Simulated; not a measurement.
Input file:

```
crystal:
  lattice:
    - [3.8543821038, 0.0, 0.0]
    - [0.0, 4.2673309534, 0.0]
    - [0.0, 0.0, 28.5120361549]
  atoms:
    - { symbol: Ge, position: [0.75, 0.8930670961, 0.2630468045] }
    - { symbol: Se, position: [0.25, 0.4938047795, 0.2724168839] }
    - { symbol: Se, position: [0.75, 0.9938047795, 0.3519000929] }
    - { symbol: Ge, position: [0.25, 0.3930670961, 0.3612701724] }
    - { symbol: Ge, position: [0.75, 0.6069329039, 0.4508883161] }
    - { symbol: Se, position: [0.25, 0.0061952205, 0.4602583955] }
    - { symbol: Se, position: [0.75, 0.5061952205, 0.5397416045] }
    - { symbol: Ge, position: [0.25, 0.1069329039, 0.5491116839] }
    - { symbol: Ge, position: [0.75, 0.8930670961, 0.6387298276] }
    - { symbol: Se, position: [0.25, 0.4938047795, 0.6480999071] }
    - { symbol: Se, position: [0.75, 0.9938047795, 0.7275831161] }
    - { symbol: Ge, position: [0.25, 0.3930670961, 0.7369531955] }
basis:
  ecutwfc: 420
kpoints:
  mp_grid: { grid: [9, 8, 1] }
hamiltonian:
  xc: pbesol
scf:
  occupations: { method: gaussian, width: 0.05 }
output:
  forces: true
  eigenvalues: true
  write_density: true
  write_potential: true
  elf: true
  volumetric_format: npy
relax:
  adjacent_minimum: "off"
  f_tol: 0.02
  max_steps: 60
efield:
  axis: 3
  dipole_correction: true
  ramp_width: 0.04
```

Command:

```sh
dft run input.yaml --threads 1 --pin off --max-ram 2560MiB --backend cpu --events-out ev --progress --plain --runs-dir out
```

The fields are those of the relaxed geometry.

Level of theory: DFT PBEsol, scalar-relativistic, plane waves, PAW.

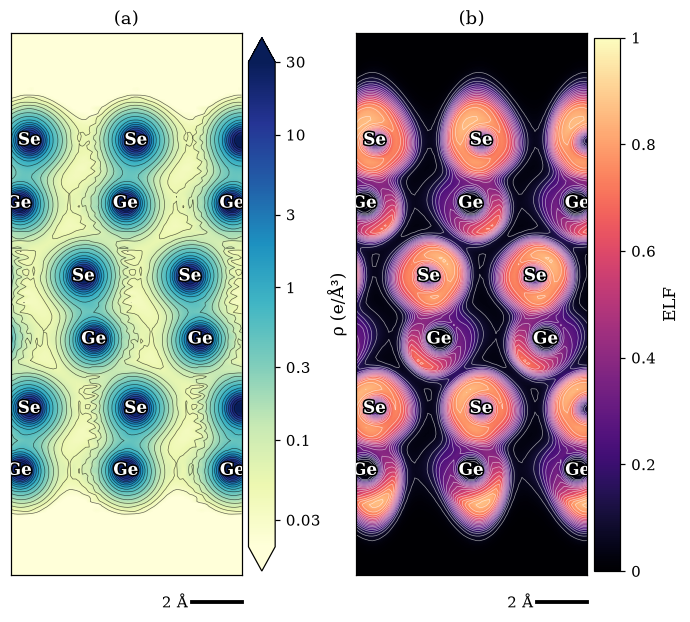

GeSe (slab). (a) valence electron density; (b) electron localisation function on the (100) plane of the calculation cell, a cut from vacuum to vacuum.

In a PAW calculation such maps are meaningful between the atoms, not at the nuclei.

Q: What do the fields say about this system?

A: The section cuts through Ge and Se sites.
Ge–Se (2.51 Å): ρ at the midpoint is about 0.47 e/Å³; the ELF is about 0.70 at the midpoint.
Ge–Se (2.56 Å): ρ is about 0.45 e/Å³ halfway; the ELF is about 0.70 at the midpoint.
The density dies away to nearly zero in the vacuum.
The ELF also peaks beside Ge and Se, away from the bonds: lone-pair regions.

The PBEsol relaxation behind this (12 atoms in its input) took 7.9 min on one thread of Intel Xeon 6975P-C (Granite Rapids), with a peak memory of 1.3 GiB. The host was shared with other jobs. The program was a development build.
